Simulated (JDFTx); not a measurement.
**P: band-structure run**

P (Pmna, 4 atoms in the cell), set up with Kohn-Sham DFT of a periodic cell, LDA, PseudoDojo-SR-LDA-0.4.1-standard (JDFTx 1.7.0 (patched build)).

The structure derives from a Materials Project entry.

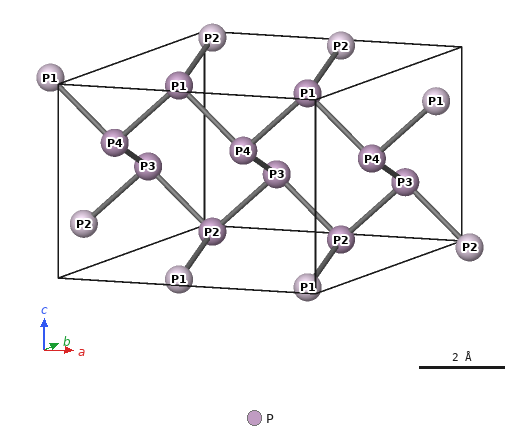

Fig. 1: The input geometry (ball-and-stick view of the 2 × 1 repeat of the cell, with the vacuum cut short, seen slightly off an axis; neighbours outside the cell are drawn fainter; atoms are numbered from 1 in the order of the input). An atom can appear more than once, as a periodic image.

### Input file
```
lattice \
    6.2053460586     0.0000000000     0.0000000000 \
    0.0000000000    65.8702420887     0.0000000000 \
    0.0000000000     0.0000000000     8.7533714880
coords-type Lattice
ion P      0.5000000000     0.9702614300     0.9078492800 1
ion P      0.5000000000     0.0297385700     0.0921507200 1
ion P      0.0000000000     0.0297385700     0.4078492800 1
ion P      0.0000000000     0.9702614300     0.5921507200 1

ion-species pseudo/P.upf
elec-cutoff 24 192
elec-ex-corr lda-PW
elec-smearing Fermi 0.0018374661
elec-n-bands 16
electronic-minimize nIterations 30 energyDiffThreshold 1e-06
davidson-band-ratio 1.3
forces-output-coords Cartesian
include path.kpoints
symmetries none
fix-electron-density run.$VAR

dump-name bands.$VAR
dump End Ecomponents EigStats BandEigs Kpoints Forces
```

### File path.kpoints
```
kpoint +0.0000000000 +0.0000000000 +0.0000000000 0.018867924528
kpoint -0.0833333333 +0.0000000000 +0.0000000000 0.018867924528
kpoint -0.1666666667 +0.0000000000 +0.0000000000 0.018867924528
kpoint -0.2500000000 +0.0000000000 +0.0000000000 0.018867924528
kpoint -0.3333333333 +0.0000000000 +0.0000000000 0.018867924528
kpoint -0.4166666667 +0.0000000000 +0.0000000000 0.018867924528
kpoint -0.5000000000 +0.0000000000 +0.0000000000 0.018867924528
kpoint -0.5000000000 +0.0000000000 -0.1250000000 0.018867924528
kpoint -0.5000000000 +0.0000000000 -0.2500000000 0.018867924528
kpoint -0.5000000000 +0.0000000000 -0.3750000000 0.018867924528
kpoint -0.5000000000 +0.0000000000 -0.5000000000 0.018867924528
kpoint -0.4166666667 +0.0000000000 -0.5000000000 0.018867924528
kpoint -0.3333333333 +0.0000000000 -0.5000000000 0.018867924528
kpoint -0.2500000000 +0.0000000000 -0.5000000000 0.018867924528
kpoint -0.1666666667 +0.0000000000 -0.5000000000 0.018867924528
kpoint -0.0833333333 +0.0000000000 -0.5000000000 0.018867924528
kpoint +0.0000000000 +0.0000000000 -0.5000000000 0.018867924528
kpoint +0.0000000000 +0.0000000000 -0.3750000000 0.018867924528
kpoint +0.0000000000 +0.0000000000 -0.2500000000 0.018867924528
kpoint +0.0000000000 +0.0000000000 -0.1250000000 0.018867924528
kpoint +0.0000000000 +0.0000000000 +0.0000000000 0.018867924528
kpoint +0.0000000000 -0.5000000000 +0.0000000000 0.018867924528
kpoint -0.0714285714 -0.5000000000 +0.0000000000 0.018867924528
kpoint -0.1428571429 -0.5000000000 +0.0000000000 0.018867924528
kpoint -0.2142857143 -0.5000000000 +0.0000000000 0.018867924528
kpoint -0.2857142857 -0.5000000000 +0.0000000000 0.018867924528
kpoint -0.3571428571 -0.5000000000 +0.0000000000 0.018867924528
kpoint -0.4285714286 -0.5000000000 +0.0000000000 0.018867924528
kpoint -0.5000000000 -0.5000000000 +0.0000000000 0.018867924528
kpoint -0.5000000000 -0.5000000000 -0.1000000000 0.018867924528
kpoint -0.5000000000 -0.5000000000 -0.2000000000 0.018867924528
kpoint -0.5000000000 -0.5000000000 -0.3000000000 0.018867924528
kpoint -0.5000000000 -0.5000000000 -0.4000000000 0.018867924528
kpoint -0.5000000000 -0.5000000000 -0.5000000000 0.018867924528
kpoint -0.4375000000 -0.5000000000 -0.5000000000 0.018867924528
kpoint -0.3750000000 -0.5000000000 -0.5000000000 0.018867924528
kpoint -0.3125000000 -0.5000000000 -0.5000000000 0.018867924528
kpoint -0.2500000000 -0.5000000000 -0.5000000000 0.018867924528
kpoint -0.1875000000 -0.5000000000 -0.5000000000 0.018867924528
kpoint -0.1250000000 -0.5000000000 -0.5000000000 0.018867924528
kpoint -0.0625000000 -0.5000000000 -0.5000000000 0.018867924528
kpoint +0.0000000000 -0.5000000000 -0.5000000000 0.018867924528
kpoint +0.0000000000 -0.5000000000 -0.4000000000 0.018867924528
kpoint +0.0000000000 -0.5000000000 -0.3000000000 0.018867924528
kpoint +0.0000000000 -0.5000000000 -0.2000000000 0.018867924528
kpoint +0.0000000000 -0.5000000000 -0.1000000000 0.018867924528
kpoint +0.0000000000 -0.5000000000 +0.0000000000 0.018867924528
kpoint +0.0000000000 +0.0000000000 -0.5000000000 0.018867924528
kpoint +0.0000000000 -0.5000000000 -0.5000000000 0.018867924528
kpoint -0.5000000000 -0.5000000000 +0.0000000000 0.018867924528
kpoint -0.5000000000 +0.0000000000 +0.0000000000 0.018867924528
kpoint -0.5000000000 +0.0000000000 -0.5000000000 0.018867924528
kpoint -0.5000000000 -0.5000000000 -0.5000000000 0.018867924528
```

Command:
```bash
jdftx -c 1 -i bands.in -o bands.out
```

### Log
```
*************** JDFTx 1.7.0 (patched build) ***************

Input parsed successfully to the following command list (including defaults):
[... the input with its defaults ...]

---------- Initializing the Grid ----------
R =
[      6.20535            0            0  ]
[            0      65.8702            0  ]
[            0            0      8.75337  ]
unit cell volume = 3577.92
G =
[    1.01254          0          0  ]
[          0  0.0953873          0  ]
[          0          0   0.717802  ]
Minimum fftbox size, Smin = [  40  412  56  ]
Chosen fftbox size, S = [  40  420  56  ]

---------- Initializing tighter grid for wavefunction operations ----------
R =
[      6.20535            0            0  ]
[            0      65.8702            0  ]
[            0            0      8.75337  ]
unit cell volume = 3577.92
G =
[    1.01254          0          0  ]
[          0  0.0953873          0  ]
[          0          0   0.717802  ]
Minimum fftbox size, Smin = [  28  292  40  ]
Chosen fftbox size, S = [  28  294  40  ]

---------- Exchange Correlation functional ----------
Initalized Slater LDA exchange.
Initalized Perdew-Wang LDA correlation.

---------- Setting up pseudopotentials ----------
Width of ionic core gaussian charges (only for fluid interactions / plotting) set to 0

Reading pseudopotential file 'pseudo/P.upf':
  'P' pseudopotential, 'SLA  PW   NOGX NOGC' functional
  Generated using ONCVPSP code by D. R. Hamann
  5 valence electrons, 2 orbitals, 6 projectors, 1001 radial grid points, with lMax = 2
    3S    l: 0   occupation:  2.0   eigenvalue: -0.515099
    3P    l: 1   occupation:  3.0   eigenvalue: -0.205677
  Core radius for overlap checks: 1.66 bohrs.

Initialized 1 species with 4 total atoms.
Specified kpoint weights do not add to 1
Failed.
```

### Outcome

| quantity | value |
| --- | --- |
| outcome | refused by the program |
| space group (tolerance 0.01 Å) | Pmna (53) |
| hardware | 1 thread of Intel Xeon (Sapphire Rapids), 64 GiB of memory available, shared host |

### What went wrong

The program refused the input: “Initialized 1 species with 4 total atoms. Specified kpoint weights do not add to 1”
